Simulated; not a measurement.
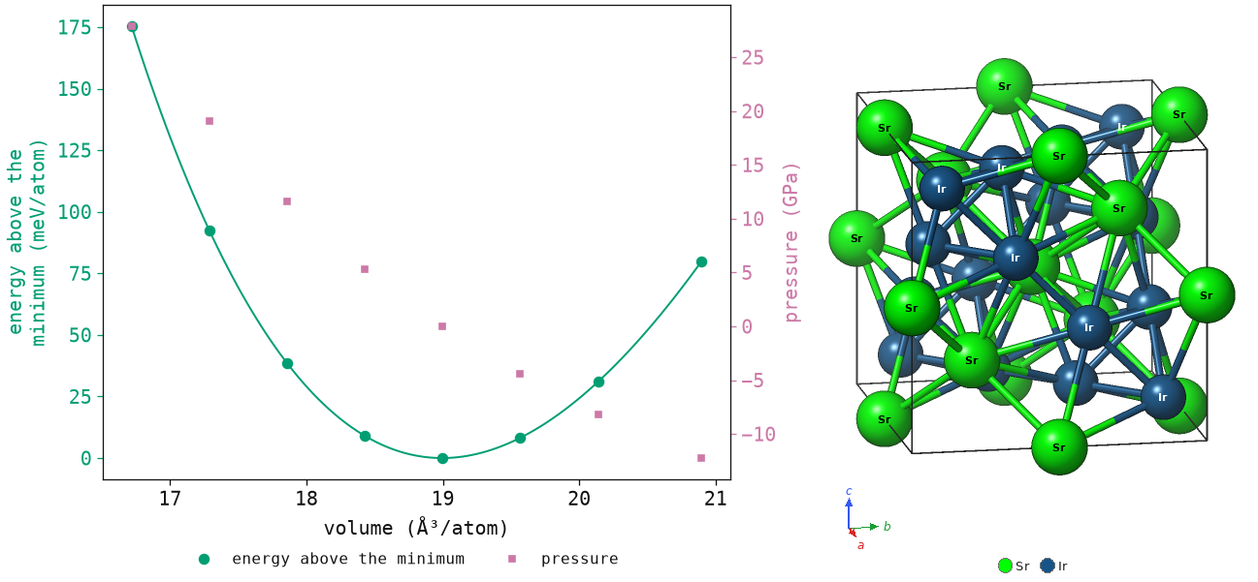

Plotted: energy above the minimum and pressure against volume for SrIr₂, space group Fd-3m (No. 227). The conventional cell is drawn beside the plot.

Cell as given: a = 5.442 Å, b = 5.442 Å, c = 5.442 Å, α = 60.00°, β = 60.00°, γ = 60.00°; 6 atoms.

Calculation: third-order Birch-Murnaghan fit to density functional energies at scaled volumes of the given relaxed cell, shape and atoms relaxed at each volume (as far as symmetry leaves them free); energies count from the fitted minimum; plane waves with PAW datasets, Γ-centred k mesh. Level: r2SCAN, no spin polarisation.

- wave cutoff: 500 eV
- k mesh: 8×8×8
- occupations: Gaussian
- smearing width: 0.1 eV

Q: What equilibrium volume and bulk modulus follow from the curve?

A: A third-order Birch–Murnaghan fit gives V0 = 19.00 Å³/atom, B0 = 161 GPa and B′ = 4.7.

Q: Read off the course of the pressure.

A: It falls from 27.90 GPa at volume 16.718 Å³/atom to −12.24 GPa at 20.898 Å³/atom, and changes sign near 19.00 Å³/atom.

Q: Is there a gap?

A: No, the levels on the k mesh show a metal at every point.

Wall times with 6 atoms in the input, where recorded: r2SCAN single point (7 runs), 11 to 20 s each on 1 to 2 threads; r2SCAN cell relaxation, 61 s on one thread. They ran on Arm Neoverse V2 or Intel Xeon Platinum 8488C (Sapphire Rapids). Each time covers all that its run computed. The hosts were shared, and the program was a development build.
